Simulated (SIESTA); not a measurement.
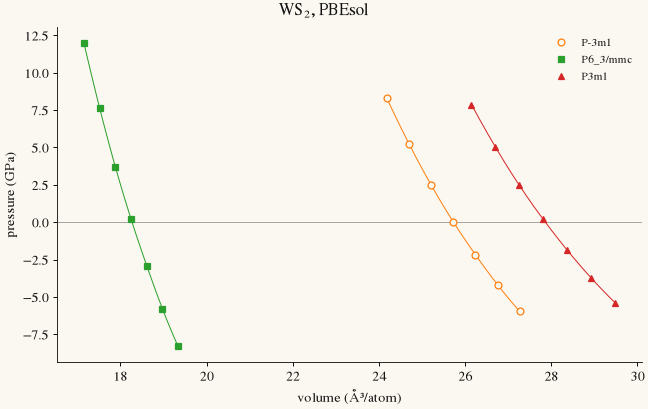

The plot gives the computed pressure against volume, with one curve for each structure, for WS₂.

Computed with SIESTA 5.4.2: DFT in numerical atomic orbitals with pseudopotentials, no spin polarisation; energies at scaled volumes of the given cell, shape and fractions fixed, counted from the fit's minimum, third-order Birch-Murnaghan fit. Level: PBEsol.

- occupations: Fermi–Dirac
- smearing width: 0.05 eV
- potentials: PseudoDojo 0.4 standard, converted to PSML, two zetas on semicore shells

Settings that differ: P-3m1: k mesh 8×8×1; P6_3/mmc: k mesh 10×10×3; P3m1: k mesh 8×8×1.

**Order the curves by fitted equilibrium volume, smallest first.**

P6_3/mmc 18.269, P-3m1 25.730, P3m1 27.860 Å³/atom.

**Order the curves by fitted bulk modulus, smallest first.**

P3m1 107.9, P-3m1 116.8, P6_3/mmc 165.4 GPa.

Note: mulliken charges mean little with such far-reaching orbitals; short basis over semicore shells; the atomic fractions, and in a volume scan the shape, are frozen while scaling, which makes layered, chain and framework solids too stiff.

The computed values:

P-3m1:
| volume (Å³/atom) | pressure (GPa) |
| --- | --- |
| 24.18 | 8.30 |
| 24.70 | 5.25 |
| 25.21 | 2.49 |
| 25.73 | 0.02 |
| 26.24 | −2.18 |
| 26.75 | −4.19 |
| 27.27 | −5.97 |

P6_3/mmc:
| volume (Å³/atom) | pressure (GPa) |
| --- | --- |
| 17.15 | 12.01 |
| 17.52 | 7.66 |
| 17.88 | 3.72 |
| 18.25 | 0.22 |
| 18.61 | −2.91 |
| 18.97 | −5.79 |
| 19.34 | −8.31 |

P3m1:
| volume (Å³/atom) | pressure (GPa) |
| --- | --- |
| 26.15 | 7.87 |
| 26.70 | 5.03 |
| 27.26 | 2.46 |
| 27.82 | 0.18 |
| 28.37 | −1.88 |
| 28.93 | −3.74 |
| 29.48 | −5.40 |

Cost: 3 timed runs behind this (PBEsol equation of state; inputs of 6 to 12 atoms) needed 15 to 49 min of wall time each, on one thread of Intel Xeon Platinum 8259CL (Skylake/Cascade Lake) or Intel Xeon at 2.5 GHz (Skylake/Cascade Lake). The hosts were shared with other jobs, which can slow a run.
